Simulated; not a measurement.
# Single-point calculation of ZrS2

System: ZrS2 (slab, 3 atoms in the cell).
Method: DFT PBE+D3(BJ), scalar-relativistic, plane waves, PAW, no spin polarisation.

The structure derives from an entry of the Crystallography Open Database. It belongs to a series of runs on one base structure; here: one layer taken out of the bulk. Figures and captions count atoms from 1; the log counts them from 0 in places.

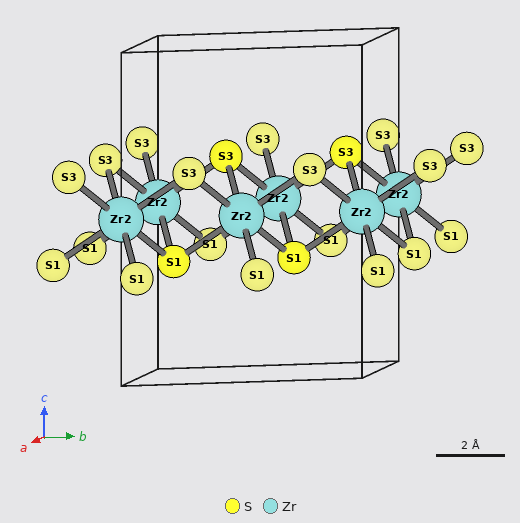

Fig. 1: The structure (ball-and-stick view of the 1 × 2 repeat of the cell, with the vacuum cut short, seen slightly off an axis; neighbours outside the cell are drawn fainter; atoms are numbered from 1 in the order of the input). An atom can appear more than once, as a periodic image.

Input
```yaml
crystal:
  lattice:
    - [3.6350197034, 0.0, 0.0]
    - [-1.8175098517, 3.1480194064, 0.0]
    - [0.0, 0.0, 31.842817533]
  atoms:
    - { symbol: S, position: [0.6666666667, 0.3333333333, 0.4541276653] }
    - { symbol: Zr, position: [0.0, 0.0, 0.5] }
    - { symbol: S, position: [0.3333333333, 0.6666666667, 0.5458723347] }
  periodic: [true, true, false]
basis:
  ecutwfc: 420
kpoints:
  mp_grid: { grid: [6, 6, 1] }
hamiltonian:
  xc: pbe
  dispersion: d3bj
scf:
  occupations: { method: gaussian, width: 0.1 }
output:
  forces: true
  stress: true
  eigenvalues: true
```

Hardware: 2 threads of Intel Xeon @ 2.50GHz (Skylake/Cascade Lake), 32 GiB of memory available, shared host.

Command:
```bash
dft run input.yaml --threads 2 --pin off --max-ram 5120MiB --backend cpu --events-out ev --progress --plain --runs-dir out
```

Log
```
Engine: dft, x86_64-unknown-linux-gnu
Pseudopotentials: kind: paw
Pseudopotential: S, paw, valence charge 6, recommended cutoff 420 eV (normal), S.paw
Pseudopotential: Zr, paw, valence charge 12, recommended cutoff 420 eV (normal), Zr.paw
Functional definition: PBE
  parameter kappa = 0.804
  parameter beta = 0.06672455060314922
  exchange = pbe_x(kappa = kappa, mu = beta*pi^2/3)
  correlation = pbe_c(beta = beta)
Crystal: 3 atoms, lattice volume = 364.381 Å³
Basis set: ecut = 420 eV, 7019 PW (Γ), exchange–correlation on 50×50×432 points (8 copies of the dense FFT grid, shifted against one another)
Bands: 16, of which v1, the nominal top of the filled ones, is band 12 counted from 1 (11 counted from 0)
Symmetry: 12 space group operations
Space group: P-3m1 (ITA 164), of the structure as read, at distance tolerance 7.1e-5 Å
k-points: 7 of 36
Non-local potential: S, projectors of the file, l = 0: 2, l = 1: 2, l = 2: 2
Non-local potential: Zr, projectors of the file, l = 0: 3, l = 1: 2, l = 2: 2, l = 3: 2
PAW form: soft (Blöchl's): semilocal exchange-correlation on the pseudo side does not see the compensation charge
PAW one-centre angular grid: S, 110 points (default); XC on 64 Gauss nodes
PAW one-centre angular grid: Zr, 590 points (default); XC on 64 Gauss nodes
Initial density: superposition of atomic densities (neutral atoms: chi_scale 0, normalization atom), corrected by the library's trained network
Initial wavefunctions: pseudopotential atomic-orbital guess
Functional: x = pbe(κ = 0.804, μ = 0.2195149727645171), c = pbe(β = 0.06672455060314922)
SCF iter   1: F=—  HF=-5993.362614 eV  |F-HF|=—  |Δ(HF+E_count)|=         —  Δρ=5.63e-4  dr2=1.93e-3  ethr=1.77e-3  ⟨swp⟩=10.7  Hψ=949  notcnv=0
preconditioner: auto → none  [insulator: Δε(μ)=1.060 eV  Ē_g=7.798 eV  σ=0.100 eV  W_gap=1.00  n_scr=16 (ndim 8)  ℏωp=7.8 eV  f_vac=0.786  D(μ)=0.00/eV (n_scr^D=0)  ε∞_Penn≈2.0]
SCF iter   2: F=—  HF=-5993.362154 eV  |F-HF|=—  |Δ(HF+E_count)|=   4.59e-4  Δρ=3.44e-4  dr2=9.91e-4  ethr=8.05e-6  ⟨swp⟩=3.7  Hψ=329  notcnv=0
SCF iter   3: F=—  HF=-5993.362359 eV  |F-HF|=—  |Δ(HF+E_count)|=   2.05e-4  Δρ=2.30e-4  dr2=4.70e-4  ethr=4.13e-6  ⟨swp⟩=2.3  Hψ=170  notcnv=0
SCF iter   4: F=—  HF=-5993.362541 eV  |F-HF|=—  |Δ(HF+E_count)|=   1.82e-4  Δρ=9.37e-5  dr2=3.79e-5  ethr=1.96e-6  ⟨swp⟩=2.7  Hψ=172  notcnv=0
SCF iter   5: F=—  HF=-5993.362903 eV  |F-HF|=—  |Δ(HF+E_count)|=   3.62e-4  Δρ=3.10e-5  dr2=3.49e-6  ethr=1.58e-7  ⟨swp⟩=3.3  Hψ=220  notcnv=0
SCF iter   6: F=—  HF=-5993.362959 eV  |F-HF|=—  |Δ(HF+E_count)|=   5.58e-5  Δρ=5.02e-6  dr2=1.24e-7  ethr=1.46e-8  ⟨swp⟩=3.1  Hψ=223  notcnv=0
SCF iter   7: F=-5993.362960 eV  HF=-5993.362960 eV  |F-HF|=1.51e-8  |Δ(HF+E_count)|=   8.06e-7  Δρ=7.60e-7  dr2=1.16e-9  ethr=4.17e-10  ⟨swp⟩=12.7  Hψ=764  notcnv=0
SCF 1 converged in 7 iterations: F = -5993.362960 eV  dr2 = 1.16e-9
  greatest PAW one-centre occupation: 0.995 electrons in one spin orbital (limit 2), on the Zr atom at site 1 (counted from 0), in its partial waves of l = 0
SCF converged after 7 iterations
Free energy (F): -5993.362960 eV
Harris-Foulkes:  -5993.362960 eV  (|F-HF|=1.51e-8)
Internal energy: -5993.362960 eV  (E = F + TS)
E sigma→0 (E₀):  -5993.362960 eV
Fermi energy:    -5.843677 eV
--- Per-component energies (eV) ---
  E_band       = -484.925392
  E_kinetic    = 547.197058
  E_local      = -31108.338778  (includes V_loc(G=0)·N_el)
  E_nonlocal   = 134.566465
  E_hartree    = 15198.969173
  E_xc         = -356.977967
  E_vxc        = -367.075626  (∫ρ·V_xc dr)
  E_paw        = -4153.850050  (= ΣΔE_a)
  E_vpaw       = -89.214687  (= ΣTr[D̂ρ^β])
  E_aug_tail   = 0.000027  (compensation charges beyond the density's cutoff)
  E_ewald      = 13745.813367
  E_disp       = -0.742255  (pairwise vdW)
  E_smearing   = -0.000000  (= −TS)
  E_closure    = -0.000000  (closes the sum)
  Σ components = -5993.362960   (vs F -5993.362960, Δ=0.00e0)
--- Forces (eV/Å), atoms counted from 1 ---
  atom   1  S      0.00000000    -0.00000000    -0.03815805
  atom   2  Zr     0.00000000     0.00000000     0.00000000
  atom   3  S      0.00000000     0.00000000     0.03815805
  max |Σ_I F_I| component: 8.87e-29 eV/Å
--- 2D stress c σ (N/m, compression-positive) ---
        0.543746       0.000000       0.000000
        0.000000       0.543746       0.000000
        0.000000       0.000000       0.000000
  P = ½ c Tr σ = 0.5437 N/m
--- Band table (eV; the first three rows and the last of 7) ---
  k-point 0: bands = ["-55.2264", "-33.3008", "-33.1362", "-33.1362", "-18.8613", "-17.6968", "-10.1996", "-9.0069", "-9.0069", "-7.2952", "-6.3749", "-6.3749", "-4.7050", "-4.7050", "-3.8282", "-1.1471"]
  k-point 1: bands = ["-55.2211", "-33.2849", "-33.2093", "-33.1519", "-18.5834", "-17.7334", "-9.8606", "-9.4474", "-8.8585", "-7.8035", "-6.9572", "-6.8613", "-4.7112", "-3.9562", "-3.4550", "-1.8852"]
  k-point 2: bands = ["-55.2103", "-33.3527", "-33.2518", "-33.1831", "-18.0723", "-17.7044", "-10.0579", "-9.4188", "-8.8138", "-8.7485", "-7.3366", "-7.2241", "-5.1214", "-3.1925", "-2.8910", "-1.1481"]
  k-point 6: bands = ["-55.2022", "-33.3328", "-33.3328", "-33.2284", "-17.6620", "-17.6620", "-9.6697", "-9.6697", "-9.5185", "-8.2517", "-8.2517", "-7.9870", "-3.9259", "-3.2089", "-3.2089", "-1.0097"]
```

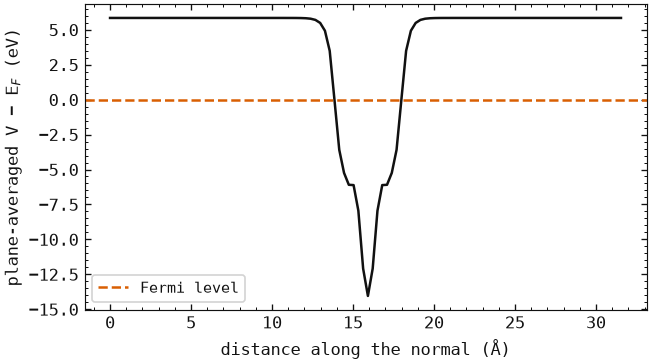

Fig. 2: Plane average of the electrostatic potential energy of an electron across the cell, from the Fermi level. The vacuum level lies 5.84 eV above the Fermi level.

Results in brief

- outcome: converged
- electrons treated: 24
- free energy: −5993.3630 eV
- vacuum level above the Fermi level, top face: 5.84 eV
- vacuum level above the Fermi level, bottom face: 5.84 eV
- Fermi energy: −5.844 eV
- gap on the k-point mesh: 1.07 eV
- vacuum level above the Fermi level (upper face): 5.84 eV
- largest force (length of the vector): 0.038 eV/Å
- wall time: 1.9 s (CPU time 3.6 s)
- peak memory: 0.59 GiB
